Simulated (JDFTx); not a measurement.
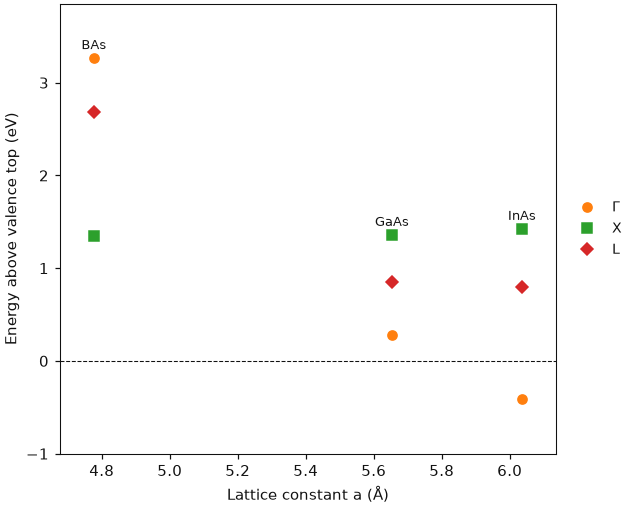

Lowest conduction level at each named k point, counted from the valence-band top at Γ, for three zincblende crystals against the lattice constant, each in its database cell. A negative value at Γ means that the s-like level, then filled, lies under the p-like triplet: the bands are inverted and there is no gap. All by JDFTx with LDA, without spin-orbit coupling, no moments; potentials: PseudoDojo-SR-LDA-0.4.1-standard with smoothed tails (BAs and InAs); PseudoDojo-SR-LDA-0.4.1-standard (GaAs).

Q: How does the value at Γ change from B to In?

A: BAs 3.26, GaAs 0.28 and InAs −0.41 eV: it falls at each step to the heavier element.

| compound | a (Å) | k mesh | Γ (eV) | X (eV) | L (eV) | smallest gap found (eV) |
| --- | --- | --- | --- | --- | --- | --- |
| BAs | 4.777 | 10×10×10 | 3.26 | 1.35 | 2.68 | 1.14 |
| GaAs | 5.654 | 8×8×8 | 0.28 | 1.36 | 0.85 | 0.28 |
| InAs | 6.036 | 8×8×8 | −0.41 | 1.42 | 0.80 | none |

Spin-orbit coupling is left out, which matters for In and As. LDA, GGA and most meta-GGA functionals understate gaps. Measured InAs has a positive gap at its own volume; this functional understates it. The cells aren't all at rest for this functional, so they lie at different pressures. In BAs the smallest gap lies off the points plotted.

Time and hardware: 3 timed runs behind this (LDA single point; inputs of 2 atoms) needed 72 s to 3.3 min of wall time each, on one thread of various AMD EPYC and Arm Neoverse processors. Launch command of the longest: `jdftx -c 1 -i InAs.in -o InAs.out`. The hosts were shared, so the times are rough.
